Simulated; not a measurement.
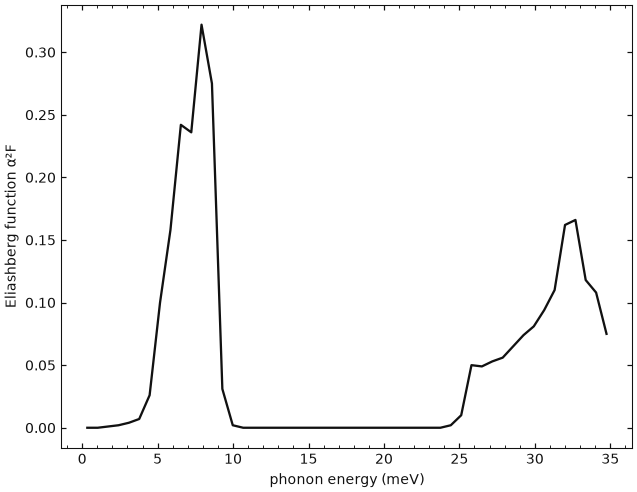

The plot gives the computed Eliashberg function α²F against phonon energy for MgAu, space group Pm-3m (No. 221).

Cell as given: a = 3.257 Å, b = 3.257 Å, c = 3.257 Å, α = 90.00°, β = 90.00°, γ = 90.00°; 2 atoms.

Calculation: plane-wave density functional theory, PAW datasets, Methfessel-Paxton smearing 0.2 eV: Eliashberg function alpha2F from a displaced supercell, averaged over each step of the axis. Level: PBEsol, no spin polarisation.

| setting | value |
| --- | --- |
| PAW set | soft_2 |
| wave cutoff | 420 eV |
| k mesh | 10×10×10 |
| supercell | (2, 2, 2) |
| fine mesh | 20×20×20 |

Q: Where are the peaks of the Eliashberg function, and where does it end?

A: The strongest peak lies near 7.9 meV, with others near 32.7 meV; the spectrum ends near 35.1 meV.

Limits of the calculation: no spin-orbit coupling, which matters for these elements; not converged in the fine mesh; small supercell, couplings not converged in it.

Cost: the PBEsol phonon run behind this took 38 s of wall time on 8 threads of Arm Neoverse V1, with a peak memory of 2.3 GiB. Command: `dft run input.yaml --threads 8 --pin off --max-ram 15360MiB --backend cpu --events-out ev --progress --plain --runs-dir out`. The host was shared with other jobs. The program was a development build.
